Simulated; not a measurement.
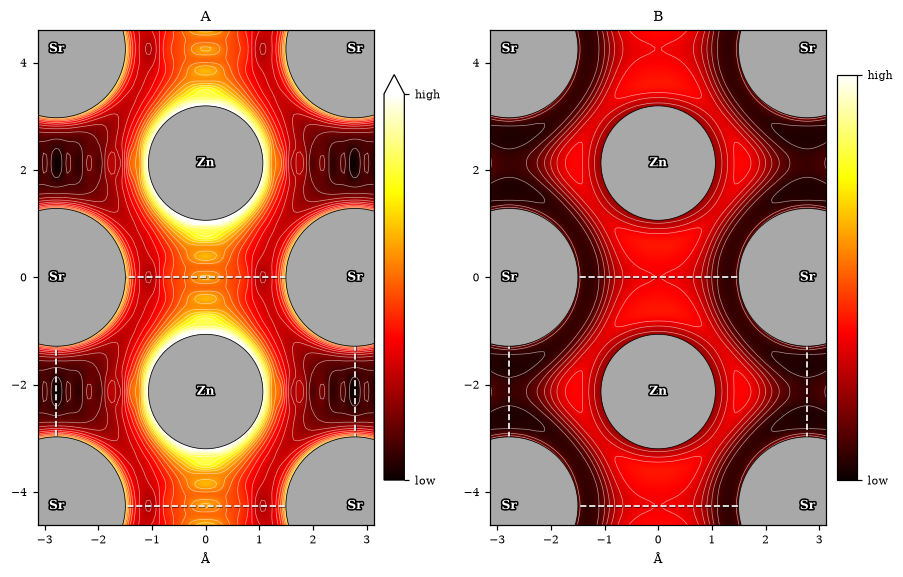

SrZn₅: 2 fields on the (010) plane of the conventional cell, with unlabelled colour scales. Grey discs cover the atomic cores.

Space group P6/mmm; a structure from a database of computed crystals, not necessarily the ambient phase; started from the database_191 prototype, which need not be the ambient phase.

These are results of DFT PBE, scalar-relativistic, plane waves, PAW, not measurements.

Match the panels to the quantities (electron localisation function and valence pseudo-density).

Panel A: valence pseudo-density. Panel B: electron localisation function. From the grid: Sr–Zn (3.50 Å): ρ is about 0.08 e/Å³ halfway; the ELF is about 0.15 at the midpoint: no localised pair shows between them.

Timing: the PBE cell relaxation behind this (6 atoms in its input) took 4 min on one thread of Arm Neoverse V1, with a peak memory of 0.66 GiB. The host was shared, so the time is rough. The program was a development build.
